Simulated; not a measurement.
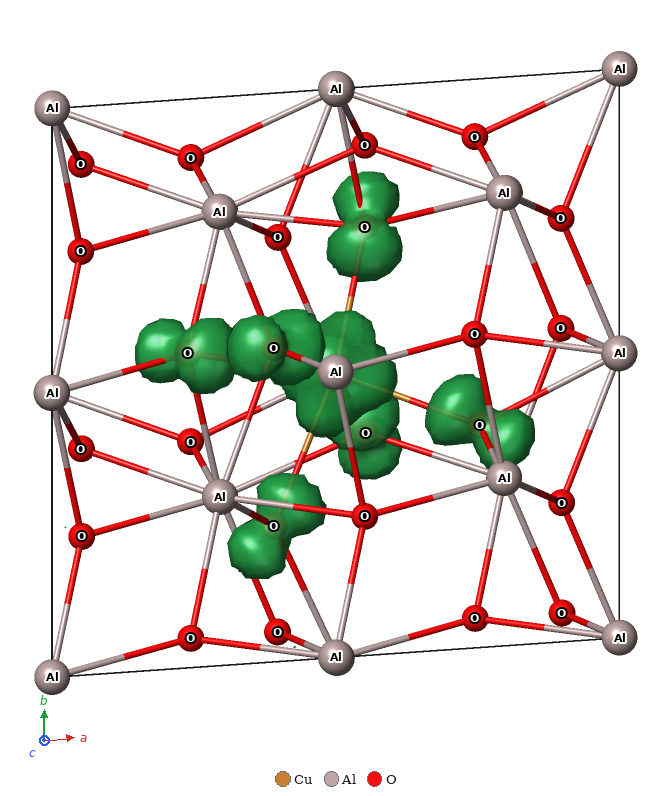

The picture shows: Cu on an aluminium site in Al2O3 (40-site supercell, relaxed). Density of the Kohn–Sham states between −0.60 and −0.47 eV from the Fermi level (set midway between the highest filled and lowest empty level), scaled to one electron: green surface at 0.04 1/Å³, in the supercell (defect at the centre) seen along the c axis.

Host space group R-3c; k mesh 3×3×3, Gaussian smearing of 0.05 eV; spin-polarised. Periodic copies of the defect are only 7.0 Å apart, so its states may overlap. The defect started at one place with small seeded moments; other sites and spin states weren't tried.

Theory: DFT PBE, scalar-relativistic, plane waves, PAW.

Core electrons are frozen (PAW), so the fields are smoothed inside the atomic spheres.

**Describe this state.**

The summed density of these states is localised: about 75 % of it stands above the even share that like atoms far from the site hold, and about 80 % lies on the seven atoms within 2.1 Å of the site, out of 40. The largest shares are on the Cu atom at the site (30 %), three O atoms 1.9 Å from the site (25 % together) and three O atoms 2.0 Å from the site (25 % together).
- Shares are sums over atomic cells sized by the Bader volumes.
- Projected on a minimal set of atomic orbitals, a measure other than the cells, its character is O 2p (75 %) and Cu 3d (25 %).
- The window holds 2 spin-orbitals, filled, all of one spin.
- The perfect supercell's gap on this k mesh is 6.2 eV (semilocal functionals narrow gaps, and a coarse mesh can miss the band edges).

Time and hardware: 4 timed runs behind this (inputs of 40 atoms) needed 7.9 s to 6.4 min of wall time each, on 4 threads of AMD EPYC 7R43 (Zen 3). Launch command: `dft run input.yaml --threads 4 --pin off --max-ram 10240MiB --backend cpu --events-out ev --progress --plain --runs-dir out`. The hosts were shared, and the program was a development build.
